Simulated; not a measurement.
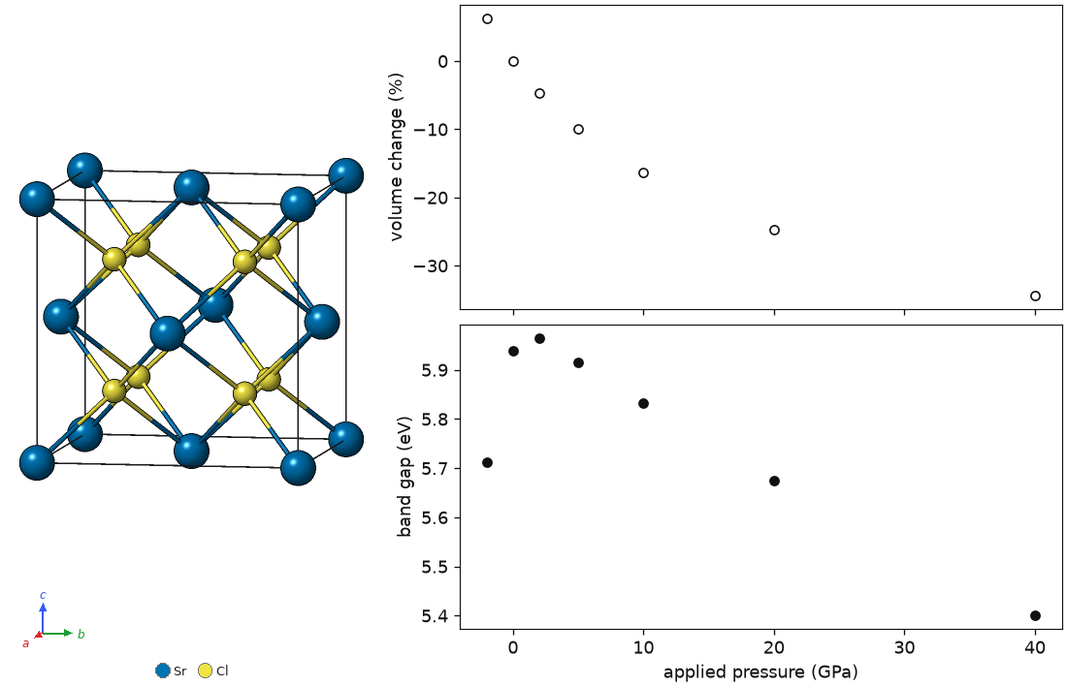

The picture above shows the volume change and band gap against applied pressure for SrCl₂, space group Fm-3m (No. 225). The conventional cell is drawn beside the plot.

Structure:
```xyz
3
Lattice="0.0000 3.4976 3.4976 3.4976 0.0000 3.4976 3.4976 3.4976 0.0000" Properties=species:S:1:pos:R:3 pbc="T T T"
Sr    0.0000    0.0000    0.0000
Cl    1.7488    1.7488    1.7488
Cl    5.2464    5.2464    5.2464
```

How it was computed, with an electronic-structure code: volume, enthalpy and cell of a crystal along a series of hydrostatic pressures at zero temperature, keeping its symmetry; changes are against the given cell; the k mesh follows the cell and the gap; plane waves with PAW datasets, Γ-centred k mesh. Level: r2SCAN, no spin polarisation.

- wave cutoff: 500 eV
- occupations: Gaussian
- k mesh at zero pressure: 6×6×6
- smearing width at zero pressure: 0.02 eV

Question: Read off the course of the volume change.

Answer: It falls from 6.22 % at applied pressure −2 GPa to −34.36 % at 40 GPa.

Question: How does the band gap respond?

Answer: It stays open and runs from 5.713 eV at applied pressure −2 GPa to 5.401 eV at 40 GPa, with its largest value, 5.964 eV, at 2 GPa.

Timing: 7 timed runs behind this (inputs of 3 atoms) took 10 to 19 s of wall time each (median 14 s), on one thread of Arm Neoverse V2 or virtual AMD Turin (Zen 5). Of these: r2SCAN cell relaxation, 11 s. The hosts were shared, so the times are rough. The program was a development build.
